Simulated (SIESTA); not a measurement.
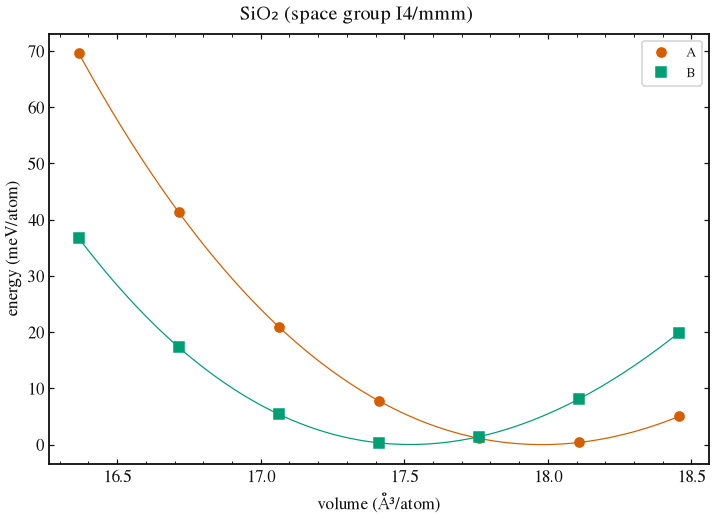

Plotted: energy against volume, with one curve for each functional, for SiO₂ (space group I4/mmm). The labels are replaced by letters. In alphabetical order the cases are: LDA; PBEsol.

Computed with SIESTA 5.4.2: DFT in numerical atomic orbitals with pseudopotentials, no spin polarisation; energies at scaled volumes of the given cell, shape and fractions fixed, counted from the fit's minimum, third-order Birch-Murnaghan fit. All runs: no spin polarisation.

k mesh 4×4×4; occupations Fermi–Dirac; smearing width 0.05 eV; potentials PseudoDojo 0.4 standard, converted to PSML, two zetas on semicore shells.

Question: Which letter stands for which functional?

Answer: A: PBEsol; B: LDA.

Limits of the calculation: mulliken charges mean little with such far-reaching orbitals; the atomic fractions, and in a volume scan the shape, are frozen while scaling, which makes layered, chain and framework solids too stiff.

Cost: 15 of the runs behind this (SIESTA; inputs of 12 atoms) took 2.1 to 60 min of wall time each (median 2.8 min), on one thread of Intel Xeon 6975P-C (Granite Rapids) or Intel Xeon at 2.5 GHz (Skylake/Cascade Lake). The hosts were shared with other jobs.
